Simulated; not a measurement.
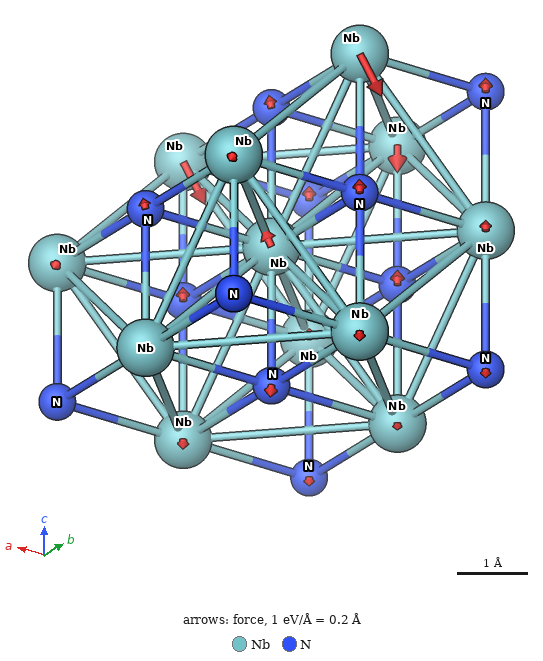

Starting geometry of a slab of composition NbN (cut from the Fm-3m phase) with the computed forces as red arrows. A ball-and-stick model of the atoms within 4.2 Å of the atom that moves most (axes of the 1 × 2 repeat of the cell, outlined in the plane, without the vacuum (origin shifted)), seen from a free direction.

Case: stripe over 1.5 of 3 cells, two steps. 12 atoms are held fixed.

Method: DFT PBE, scalar-relativistic, plane waves, PAW.

Input file:
```yaml
crystal:
  lattice:
    - [13.2646291963, 0.0, 0.0]
    - [0.0, 4.4215430654, 0.0]
    - [0.0, 0.0, 18.6323145981]
  atoms:
    - { symbol: Nb, position: [0.1666666667, 0.0, 0.0805052959] }
    - { symbol: "N", position: [0.0, 0.0, 0.0805052959] }
    - { symbol: Nb, position: [0.1666666667, 0.5, 0.1991578402] }
    - { symbol: "N", position: [0.0, 0.5, 0.1991578402] }
    - { symbol: Nb, position: [0.0, 0.0, 0.1991578402] }
    - { symbol: "N", position: [0.1666666667, 0.0, 0.1991578402] }
    - { symbol: Nb, position: [0.0, 0.5, 0.0805052959] }
    - { symbol: "N", position: [0.1666666667, 0.5, 0.0805052959] }
    - { symbol: Nb, position: [0.5, 0.0, 0.0805052959] }
    - { symbol: "N", position: [0.3333333333, 0.0, 0.0805052959] }
    - { symbol: Nb, position: [0.5, 0.5, 0.1991578402] }
    - { symbol: "N", position: [0.3333333333, 0.5, 0.1991578402] }
    - { symbol: Nb, position: [0.3333333333, 0.0, 0.1991578402] }
    - { symbol: "N", position: [0.5, 0.0, 0.1991578402] }
    - { symbol: Nb, position: [0.3333333333, 0.5, 0.0805052959] }
    - { symbol: "N", position: [0.5, 0.5, 0.0805052959] }
    - { symbol: Nb, position: [0.8333333333, 0.0, 0.0805052959] }
    - { symbol: "N", position: [0.6666666667, 0.0, 0.0805052959] }
    - { symbol: Nb, position: [0.8333333333, 0.5, 0.1991578402] }
    - { symbol: "N", position: [0.6666666667, 0.5, 0.1991578402] }
    - { symbol: Nb, position: [0.6666666667, 0.0, 0.1991578402] }
    - { symbol: "N", position: [0.8333333333, 0.0, 0.1991578402] }
    - { symbol: Nb, position: [0.6666666667, 0.5, 0.0805052959] }
    - { symbol: "N", position: [0.8333333333, 0.5, 0.0805052959] }
    - { symbol: Nb, position: [0.1666666667, 0.0, 0.3178103844] }
    - { symbol: "N", position: [0.0, 0.0, 0.3178103844] }
    - { symbol: Nb, position: [0.0, 0.5, 0.3178103844] }
    - { symbol: "N", position: [0.1666666667, 0.5, 0.3178103844] }
    - { symbol: Nb, position: [0.5, 0.0, 0.3178103844] }
    - { symbol: "N", position: [0.3333333333, 0.0, 0.3178103844] }
    - { symbol: Nb, position: [0.3333333333, 0.5, 0.3178103844] }
    - { symbol: "N", position: [0.5, 0.5, 0.3178103844] }
    - { symbol: Nb, position: [0.8333333333, 0.0, 0.3178103844] }
    - { symbol: "N", position: [0.6666666667, 0.0, 0.3178103844] }
    - { symbol: Nb, position: [0.6666666667, 0.5, 0.3178103844] }
    - { symbol: "N", position: [0.8333333333, 0.5, 0.3178103844] }
    - { symbol: Nb, position: [0.1666666667, 0.5, 0.4364629287] }
    - { symbol: "N", position: [0.0, 0.5, 0.4364629287] }
    - { symbol: Nb, position: [0.0, 0.0, 0.4364629287] }
    - { symbol: "N", position: [0.1666666667, 0.0, 0.4364629287] }
    - { symbol: "N", position: [0.3333333333, 0.5, 0.4364629287] }
    - { symbol: Nb, position: [0.3333333333, 0.0, 0.4364629287] }
basis:
  ecutwfc: 420
kpoints:
  mp_grid: { grid: [3, 8, 1] }
hamiltonian:
  xc: pbe
scf:
  occupations: { method: gaussian, width: 0.1 }
output:
  forces: true
  eigenvalues: true
  write_density: true
  write_potential: true
  elf: true
  volumetric_format: npy
relax:
  adjacent_minimum: "off"
  f_tol: 0.02
  max_steps: 45
  constraints: [{ sites: [0, 1, 6, 7, 8, 9, 14, 15, 16, 17, 22, 23] }]
efield:
  axis: 3
  dipole_correction: true
  ramp_width: 0.04
```

Command:
```bash
dft run input.yaml --threads 4 --pin off --max-ram 11264MiB --backend cpu --events-out ev --progress --plain --runs-dir out
```

Question: What follows when this structure is relaxed?

Answer: It isn't relaxed: the largest force vector, on Nb atoms, is 3.55 eV/Å. The final displacements follow the starting forces only in part (cosine between the two patterns 0.75). The largest moves, 0.30 Å, are those of Nb27 and Nb31. Nb31 goes at 72° to the normal (+c side). Largest moves by element: Nb 0.30 Å, N 0.22 Å. The cell stays as it was. Among the contacts that change: Nb3–Nb31 3.127 → 3.459 Å, Nb25–Nb42 3.127 → 2.826 Å, N28–Nb31 2.211 → 2.495 Å, Nb25–Nb31 3.127 → 3.332 Å. Bond angles that change, for instance: Nb42–N41–Nb42 180.0° → 167.1°, Nb31–N41–Nb42 90.0° → 85.4°, Nb37–N41–Nb42 90.0° → 85.8°. After 7 accepted moves (10 points after the start) the energy has fallen by 2.716 eV per cell of the calculation. The largest force component left free by the constraints goes from 2.9 to 0.012 eV/Å. The line search rejected the trial steps at points 7, 9 of the run, counted from 0. 1 step only repeated the SCF at the same geometry.

A run of the PBE relaxation behind this (42 atoms in its input) took 8.5 min of wall time on 4 threads of Intel Xeon 6975P-C (Granite Rapids), with a peak memory of 5.3 GiB. The host was shared, so the time is rough. The program was a development build.
